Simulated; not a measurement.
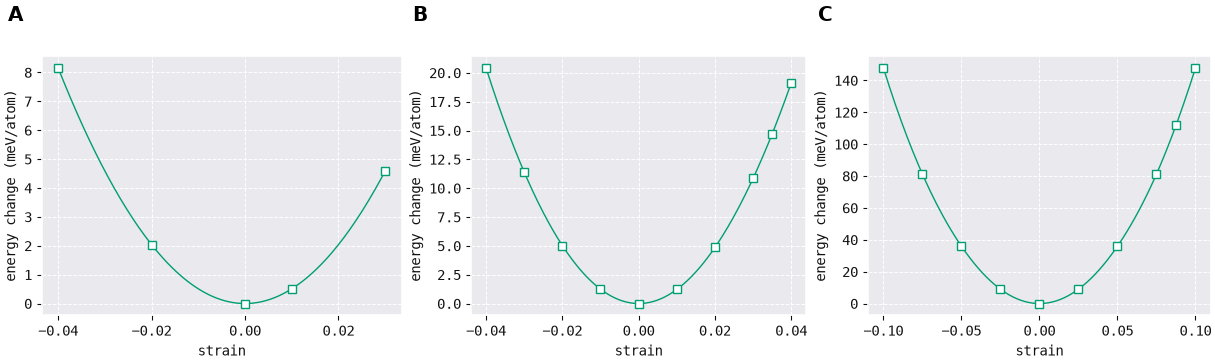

Each panel shows the energy change against strain for one of these solids: Al₂O₃, R3m (No. 160), 9.0 Å³/atom, strain pattern [0, 0, 0, 0, 0, 1]; BAs, F-43m (No. 216), 13.7 Å³/atom, strain pattern [0, 1, 0, 0, 0, 0]; TiAl, P4/mmm (No. 123), 16.3 Å³/atom, strain pattern [1, -1, 0, 0, 0, 0].

Method: homogeneous strain of a crystal along one Voigt pattern with engineering shear, fractional coordinates fixed, by plane-wave density functional theory with PAW datasets, free energies less that of the undisturbed cell, pressure positive in compression; scalar-relativistic. Level: r2SCAN, no spin polarisation.

Q: Match the panels to the solids.

A: A is Al₂O₃ (energy change from 0.00 meV/atom to 8.16 meV/atom); B is BAs (energy change from 0.00 meV/atom to 20.43 meV/atom); C is TiAl (energy change from 0 meV/atom to 148 meV/atom).

For TiAl, limits of the calculation: reference crystal is not relaxed.

Run times: 21 of the runs behind this (r2SCAN single point; inputs of 2 to 5 atoms) needed 7.1 s to 3.2 min of wall time each (median 19 s), on 1 to 2 threads of various Arm Neoverse and Intel Xeon processors. The hosts were shared, so the times are rough. The program was a development build.
